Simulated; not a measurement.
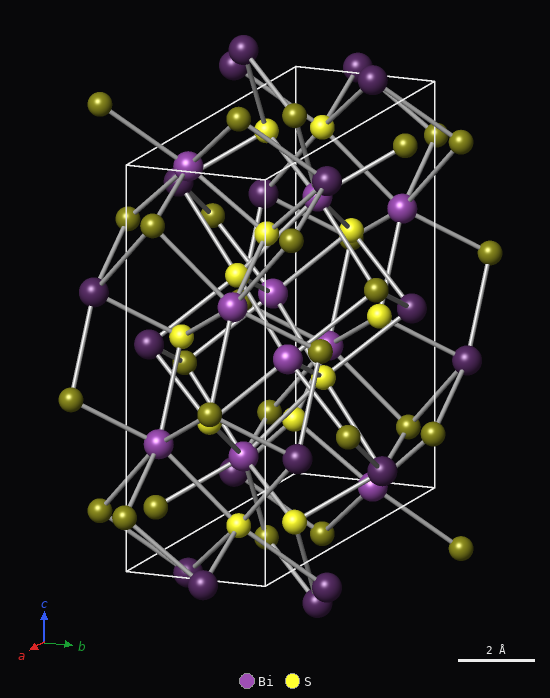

Shown here is a ball-and-stick view of the crystal, taken slightly off an axis. Thin lines show the conventional unit cell, with boundary atoms drawn in all their periodic places. Every bond is drawn to its end, so some atoms lie outside the box, in fainter colours.

Bi$_{2}$S$_{3}$, space group Pnma (No. 62), a = 11.355 Å, b = 3.986 Å, c = 11.078 Å, α = 90.00°, β = 90.00°, γ = 90.00°. The model was built from a structure listed in the Materials Project. Earlier steps of the study may have refined or changed the cell and positions. A calculation with the program used it as input.

This one geometry was computed with an electronic-structure code (DFT, plane waves, PAW) at five levels of theory: HSE06, PBE with spin-orbit coupling, PBE0, r2SCAN and PBE.

Question: Which level gives the highest pressure at this volume, and what does that say about its equilibrium volume?

Answer: Highest: PBE with spin-orbit coupling (2.6 GPa) and PBE (2.2 GPa), which points to the largest equilibrium volume. Lowest, with the smallest volume: HSE06 (-0.1 GPa) and PBE0 (-0.1 GPa). Levels within 0.5 GPa of each other can't be told apart.

Question: How does the band gap change with the level of theory?

Answer: PBE with spin-orbit coupling: a gap of 0.94 eV, indirect; PBE: a gap of 1.37 eV, indirect; r2SCAN: a gap of 1.64 eV, indirect; HSE06: a gap of 1.98 eV, indirect; PBE0: a gap of 2.59 eV, indirect.

Question: Collect the results in a table.

Answer:
| level | cutoff (eV) | k-mesh of the run's cell | gap (eV) | pressure (GPa) |
| --- | --- | --- | --- | --- |
| HSE06 | 420 | 2×4×2 | 1.98 | -0.1 |
| PBE with spin-orbit coupling | 420 | 2×6×2 | 0.94 | 2.6 |
| PBE0 | 420 | 2×4×2 | 2.59 | -0.1 |
| r2SCAN | 500 | 2×6×2 | 1.64 | 1.0 |
| PBE | 420 | 2×6×2 | 1.37 | 2.2 |

Gaps are taken on the k-mesh, the band path or extra points of each run.

Time and hardware: 5 timed runs behind this (inputs of 20 atoms) took 18 s to 4 min of wall time each (median 21 s), on one NVIDIA H100 GPU, with 2 threads of AMD EPYC 7R13 (Zen 3). Of these: PBE band structure, 20 s; r2SCAN single point, 21 s; PBE0 single point, 3.5 min; HSE06 single point, 4 min. Each time covers all that its run computed. The hosts were shared with other jobs. The program was a development build.
